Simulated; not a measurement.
**BaTiO3: single-point calculation (part 1 of 2)**

The run: single-point calculation of BaTiO3 (5 atoms in the cell). Method and program: DFT r2SCAN+U, scalar-relativistic, plane waves, PAW, Ueff = 4 eV on Ti d, spin-polarised.

The structure derives from an entry of the Crystallography Open Database. It belongs to a series of runs on one base structure; here: large parallel starting moments. Figures and captions count atoms from 1; the log counts them from 0 in places.

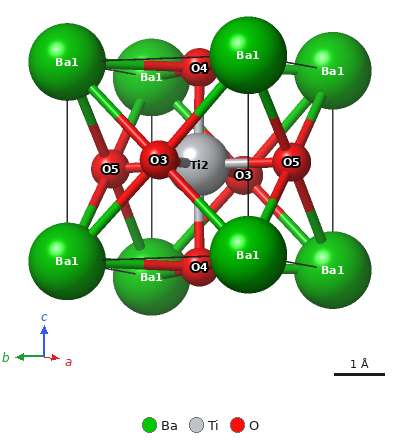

*The input geometry (ball-and-stick view of the cell of the calculation, seen at an oblique angle; atoms are numbered from 1 in the order of the input). An atom can appear more than once, as a periodic image.*

### Results in brief

```csv
quantity,value
outcome,converged
space group (tolerance 0.01 Å),Amm2 (38)
electrons treated,40
free energy,−10180.4313 eV
Fermi energy,11.473 eV
gap on the k-point mesh,2.70 eV
net moment of the cell,0.00 μB
integrated absolute moment,0.00 μB
pressure,0.04 GPa
largest force (length of the vector),0.137 eV/Å
hardware,"1 thread of Arm Neoverse V1, 24 GiB of memory available, shared host"
wall time,3.2 min
peak memory,0.79 GiB
```

### Remarks

The electronic state found may not be the lowest one. Warnings of the run: starting moments were lost or changed; no lower state was ruled out.

### Input
```yaml
crystal:
  lattice:
    - [3.9841, 0.0, 0.0]
    - [0.0, 2.83705, 2.8458]
    - [0.0, -2.83705, 2.8458]
  atoms:
    - { symbol: Ba, position: [0.0, 0.0, 0.0] }
    - { symbol: Ti, position: [0.5, 0.5079, 0.5079], spin: 2.5 }
    - { symbol: O, position: [0.0, 0.4921, 0.4921] }
    - { symbol: O, position: [0.5, 0.50251, 0.99371] }
    - { symbol: O, position: [0.5, 0.99371, 0.50251] }
basis:
  ecutwfc: 500
kpoints:
  mp_grid: { grid: [6, 6, 6] }
hamiltonian:
  xc: r2scan
  hubbard: { sites: [{ species: Ti, l: d, u_eff: 4.0 }] }
scf:
  occupations: { method: gaussian, width: 0.02 }
output:
  forces: true
  stress: true
  eigenvalues: true
  populations: true
magnetization:
  spin_polarized: true
```

Launch command:
```bash
dft run input.yaml --threads 1 --pin off --max-ram 2560MiB --backend cpu --events-out ev --progress --plain --runs-dir out
```

### What the program printed
```
Warning: where an SCF of this run starts from atoms to list the orders of its open shells, Ti (site 1, from 0) starts with 2.00 μB on its 3d shell, in the place of the 2.50 μB that the deck gives it: its open shells can hold no more by Hund's first rule. To start from spheres of the given moment, type scf.initial_density.shell_occupations: []
Ba: projections on atomic orbitals take those of the free atom [Kr 4d10] 5s2 5p6 6s2, of charge +0.00 (hamiltonian.pseudopotentials.projection_atoms); the dataset's partial waves leave at most 9.7e-6 of an orbital's norm unspanned inside its sphere
Ti: projections on atomic orbitals take those of the free atom [Ne] 3s2 3p6 3d2 4s2, of charge +0.00 (hamiltonian.pseudopotentials.projection_atoms); the dataset's partial waves leave at most 4.1e-7 of an orbital's norm unspanned inside its sphere
O: projections on atomic orbitals take those of the free atom [He] 2s2 2p4, of charge +0.00 (hamiltonian.pseudopotentials.projection_atoms); the dataset's partial waves leave at most 1.9e-8 of an orbital's norm unspanned inside its sphere
Engine: dft, aarch64-unknown-linux-gnu
Pseudopotentials: kind: paw
Pseudopotential: Ba, paw, valence charge 10, recommended cutoff 500 eV (meta_gga), Ba.paw
Pseudopotential: Ti, paw, valence charge 12, recommended cutoff 500 eV (meta_gga), Ti.paw
Pseudopotential: O, paw, valence charge 6, recommended cutoff 500 eV (meta_gga), O.paw
Functional definition: r2SCAN
  parameter k0 = 0.174
  parameter k1 = 0.065
  parameter a1 = 4.9479
  exchange = r2scan_x(k0 = k0, k1 = k1, a1 = a1)
  correlation = r2scan_c
Crystal: 5 atoms, lattice volume = 64.333 Å³
Basis set: ecut = 500 eV, 1639 PW (Γ), exchange–correlation on 120×120×120 points (64 copies of the dense FFT grid, shifted against one another)
Bands: 27, of which v1, the nominal top of the filled ones, is band 20 counted from 1 (19 counted from 0)
Symmetry: 4 space group operations
Space group: Amm2 (ITA 38), of the structure as read, at distance tolerance 4.0e-5 Å
Magnetic group: BNS 38.187 (UNI 285), of the structure as read, at distance tolerance 4.0e-5 Å
k-points: 52 of 216 (time reversal used)
Non-local potential: Ba, projectors of the file, l = 0: 3, l = 1: 2, l = 2: 2, l = 3: 2
Non-local potential: Ti, projectors of the file, l = 0: 3, l = 1: 2, l = 2: 3, l = 3: 1
Non-local potential: O, projectors of the file, l = 0: 2, l = 1: 2, l = 2: 1
PAW form: soft (Blöchl's): semilocal exchange-correlation on the pseudo side does not see the compensation charge
PAW frozen core: Ba, regenerated for the run's functional (the file was generated under x = pbe(κ = 0.804, μ = 0.2195149727645171), c = pbe(β = 0.06672455060314922))
PAW frozen core: Ti, regenerated for the run's functional (the file was generated under x = pbe(κ = 0.804, μ = 0.2195149727645171), c = pbe(β = 0.06672455060314922))
PAW frozen core: O, regenerated for the run's functional (the file was generated under x = pbe(κ = 0.804, μ = 0.2195149727645171), c = pbe(β = 0.06672455060314922))
PAW one-centre angular grid: Ba, 302 points (default); XC on 160 Gauss nodes
PAW one-centre angular grid: Ti, 590 points (default); XC on 160 Gauss nodes
PAW one-centre angular grid: O, 302 points (default); XC on 160 Gauss nodes
Initial density: superposition of atomic densities (chi_scale 0.1, normalization cell, long waves kept (reshape's long-wave potential 0.00 eV rms))
Starting moments: Σ|m| = 2.5 μB on 1 of 5 sites
Initial wavefunctions: pseudopotential atomic-orbital guess
Functional: x = r2scan, c = r2scan; τ floored in thin density (d = 2e-4 eV/Å³)
```
